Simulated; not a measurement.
# K (Fm-3m) in the unnamed code: settings compared

One crystal, K, is run at these levels: RPBE, r2SCAN+D4; tasks: single point.

All numbers are computed with the unnamed code; they aren't measurements. Logs are shortened: lines on timing, memory, paths and dates and some standing lists are left out, and cuts for length are marked.

**1. The structure**

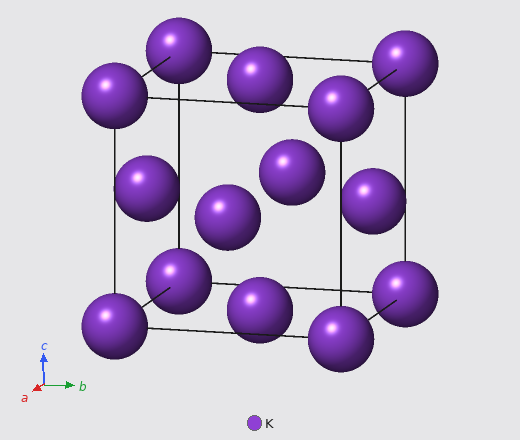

The structure, seen slightly off an axis (potassium purple).

This isn't the form of K at room conditions, which is bcc.

**2. Single point, RPBE, collinear spin, random start**

Contents of run.py:

```python
import json

import ase.io
import numpy as np

import dft as az

atoms = ase.io.read("K.cif")
atoms.info.pop("occupancy", None)
atoms.set_initial_magnetic_moments([0.04])

calculation = (
    az.Crystal.from_ase(atoms)
    .calculation()
    .kpoints(7, 7, 7)
    .functional("rpbe")
    .pseudopotentials(kind="paw", accuracy="standard", xc_functional="lda")
    .spin("collinear")
    .occupations(method="cold", width=0.05)
    .forces()
    .stress()
    .band_table(publish=True)
)
outcome = calculation.run(threads=2, events_out="events.jsonl")

report = outcome.report
for line in open("events.jsonl"):
    event = json.loads(line)
    if event["event"] == "scf_iter":
        d = event["data"]
        print(f"SCF {d['iter']:3d}  HF = {d['harris_foulkes_ev']:.6f} eV  dr2 = {d['dr2_ev']:.2e} eV")
    elif event["event"] in ("relax_step", "md_step"):
        d = event["data"]
        print(f"{event['event']} {d['step']:3d}  E = {d['lagrangian_ev']:.6f} eV")
np.set_printoptions(precision=5, suppress=True, linewidth=110)
print("converged:", report["converged"], "after", report["n_iterations"], "iterations")
print(f"free energy {report['free_energy_ev']:.6f} eV, Fermi level {report['fermi_energy_ev']:.4f} eV")
for key in ("band_edges_ev", "magnetization_mub", "site_moments_mub", "site_moments_nc_mub", "forces_ev_ang",
                "stress_gpa"):
    if report.get(key) is not None:
        print(key, np.array(report[key]), sep="\n")
```

Contents of K.cif:

```cif
data_K
_cell_length_a 4.79683254
_cell_length_b 4.79683254
_cell_length_c 4.79683254
_cell_angle_alpha 60.00000000
_cell_angle_beta 60.00000000
_cell_angle_gamma 60.00000000
_space_group_name_H-M_alt 'P1'
_space_group_name_Hall 'P 1'
_space_group_IT_number 1
loop_
_space_group_symop_operation_xyz
'x,y,z'
loop_
_atom_site_label
_atom_site_type_symbol
_atom_site_symmetry_multiplicity
_atom_site_Wyckoff_symbol
_atom_site_fract_x
_atom_site_fract_y
_atom_site_fract_z
_atom_site_occupancy
K1 K 1 a 0.0000000000 0.0000000000 0.0000000000 1
```

Potentials or basis: JTH PAW LDA.

Started as:

```console
$ python run.py
```

The log of the run:

```text
DeckWarning: basis.ecutwfc = 690 eV, auto-derived from the records' recommended cutoffs: set by K (normal level)
DeckWarning: pseudopotentials/K.paw: the checks of this K dataset prove no rule for summing its radial tables, as where they were carried onto another mesh than they were made on, and Gregory's rule is taken, under which a leading mesh point left out moves its sums only by what lay on the interval it spanned. That does not make them correct, and they differ from Quantum ESPRESSO's on this file; a re-export a [...]
PlacementWarning: RAYON_NUM_THREADS=2 ignored (pool sized by the plan → 2); use plan(threads=…)
RunWarning: the starting moments were not kept: the SCF closed with an absolute magnetisation of 5.7e-6 μB, where they sum to 0.04 μB in size (1 site). That is at most 0.1 of that sum. Measured as dr2_m measures the in/out step, that magnetisation stands 1.2e-12 eV from none, at or under the dr2_threshold of 1.0e-7 eV: it is no larger than a step whose dr2_m would equal this threshold. The system may hold no moment; this SCF sho [...]
SCF   1  HF = -1540.585526 eV  dr2 = 1.86e-02 eV
SCF   2  HF = -1540.570331 eV  dr2 = 8.80e-03 eV
SCF   3  HF = -1540.564965 eV  dr2 = 1.48e-03 eV
SCF   4  HF = -1540.566653 eV  dr2 = 2.36e-04 eV
SCF   5  HF = -1540.566423 eV  dr2 = 1.04e-04 eV
SCF   6  HF = -1540.566141 eV  dr2 = 2.81e-07 eV
SCF   7  HF = -1540.566173 eV  dr2 = 6.84e-08 eV
SCF   8  HF = -1540.566176 eV  dr2 = 3.55e-08 eV
SCF   9  HF = -1540.566179 eV  dr2 = 3.48e-11 eV
SCF  10  HF = -1540.566179 eV  dr2 = 3.38e-12 eV
SCF  11  HF = -1540.566179 eV  dr2 = 3.35e-12 eV
SCF  12  HF = -1540.566179 eV  dr2 = 9.59e-12 eV
converged: True after 12 iterations
free energy -1540.566179 eV, Fermi level 1.7878 eV
magnetization_mub
5.6972368236429816e-06
site_moments_mub
[0.]
forces_ev_ang
[[ 0. -0.  0.]]
stress_gpa
[[ 0.09545  0.      -0.     ]
 [ 0.       0.09545 -0.     ]
 [-0.      -0.       0.09545]]
```

Run time: 3 s. Hardware: 2 threads of Arm Neoverse V2, shared host; peak memory 0.53 GiB.

What came out:

| Item | Value |
| --- | --- |
| Free energy | -1540.5662 eV |
| Pressure | 0.1 GPa |
| Band gap on the k mesh | none (metal or under the smearing width) |
| Net moment | 0.00 μB per cell |
| Absolute moment | 0.00 μB per cell |

Caveat: the potentials were made for another functional, which shifts forces and pressure; the starting moments weren't kept.

**3. Single point, RPBE, collinear spin, random start**

Contents of input.yaml:

```yaml
crystal:
  lattice:
    - [4.79683254, 0.0, 0.0]
    - [2.39841627, 4.1541788373, 0.0]
    - [2.39841627, 1.3847262791, 3.9165973682]
  atoms:
    - { symbol: K, position: [0.0, 0.0, 0.0], spin: 0.04 }
hamiltonian:
  xc: rpbe
  pseudopotentials: { kind: paw, xc_functional: lda, accuracy: standard }
magnetization:
  spin_polarized: true
kpoints:
  mp_grid: { grid: [7, 7, 7] }
scf:
  occupations: { method: cold, width: 0.05 }
output:
  forces: true
  stress: true
  eigenvalues: true
```

Potentials or basis: JTH PAW LDA.

Started as:

```console
$ dft run input.yaml --threads 2 --pin off --max-ram 5120MiB --backend cpu --events-out ev --progress --plain --runs-dir out
```

Run time: 2.4 s. Hardware: 2 threads of Arm Neoverse V2, shared host; peak memory 0.4 GiB.

Results (log left out):

- Free energy: -1540.5662 eV
- Pressure: 0.1 GPa
- Band gap on the k mesh: none (metal or under the smearing width)
- Net moment: 0.00 μB per cell
- Absolute moment: 0.00 μB per cell

Levels at points of the mesh, in eV from the Fermi level:
Spin up:
```
           k point  band 3  band 4  band 5  band 6  band 7  band 8
(0.00, 0.00, 0.00)  -15.82  -15.82   -2.19    4.06    4.06    4.06
```
Spin down:
```csv
k point,band 3,band 4,band 5,band 6,band 7,band 8
"(0.00, 0.00, 0.00)",-15.82,-15.82,-2.19,4.06,4.06,4.06
```

Caveat: the starting moments weren't kept.

**4. Single point, r2SCAN+D4**

Changes to run.py since step 2:

```diff
@@ -7,5 +7,3 @@
 
-atoms = ase.io.read("K.cif")
-atoms.info.pop("occupancy", None)
-atoms.set_initial_magnetic_moments([0.04])
+atoms = ase.io.read("POSCAR", format="vasp")
 
@@ -15,9 +13,7 @@
     .kpoints(7, 7, 7)
-    .functional("rpbe")
-    .pseudopotentials(kind="paw", accuracy="standard", xc_functional="lda")
-    .spin("collinear")
-    .occupations(method="cold", width=0.05)
+    .functional("r2scan", dispersion="d4")
+    .pseudopotentials(kind="paw", accuracy="stringent")
+    .occupations(method="tetrahedron")
     .forces()
     .stress()
-    .band_table(publish=True)
 )
```

Contents of POSCAR:

```
K
1.0
    0.0000000000      3.3918728180      3.3918728180
    3.3918728180      0.0000000000      3.3918728180
    3.3918728180      3.3918728180      0.0000000000
K
1
Direct
    0.0000000000      0.0000000000      0.0000000000
```

Potentials or basis: SSSP precision PAW.

Started as:

```console
$ python run.py
```

It took 4.8 s on 2 threads of Arm Neoverse V2, shared host; peak memory 1.6 GiB.

Results (log left out):

* Free energy: -1542.2910 eV
* Pressure: -0.1 GPa
* Band gap on the k mesh: none (metal or under the smearing width)

Levels at points of the mesh, in eV from the Fermi level:
| k point | band 3 | band 4 | band 5 | band 6 | band 7 | band 8 |
| --- | --- | --- | --- | --- | --- | --- |
| (0.00, 0.00, 0.00) | -16.35 | -16.35 | -2.26 | 4.56 | 4.56 | 4.56 |

Caveat: the PAW data sets were made with another functional, which shifts forces and pressure a little; with tetrahedron occupations forces and stress needn't match the slope of the energy.

**5. Summary**

```csv
level,potentials or basis,spin,cutoff (eV),smearing,driver,gap on the mesh (eV),pressure (GPa),moment (μB)
RPBE,JTH PAW LDA,"collinear, random start",690,cold 0.05 eV,chain,none,0.1,0.00
RPBE,JTH PAW LDA,"collinear, random start",690,cold 0.05 eV,-,none,0.1,0.00
r2SCAN+D4,SSSP precision PAW,off,816,tetrahedron,chain,none,-0.1,-
```

Alike in all rows: task single point; cell as given; k mesh 7 × 7 × 7.

Caveats: the starting moments weren't kept (some runs); the potentials were made for another functional, which shifts forces and pressure (some runs); the PAW data sets were made with another functional, which shifts forces and pressure a little (some runs); with tetrahedron occupations forces and stress needn't match the slope of the energy (some runs).

Total energies depend on the potentials used, so only differences within one code and one set of settings carry meaning.
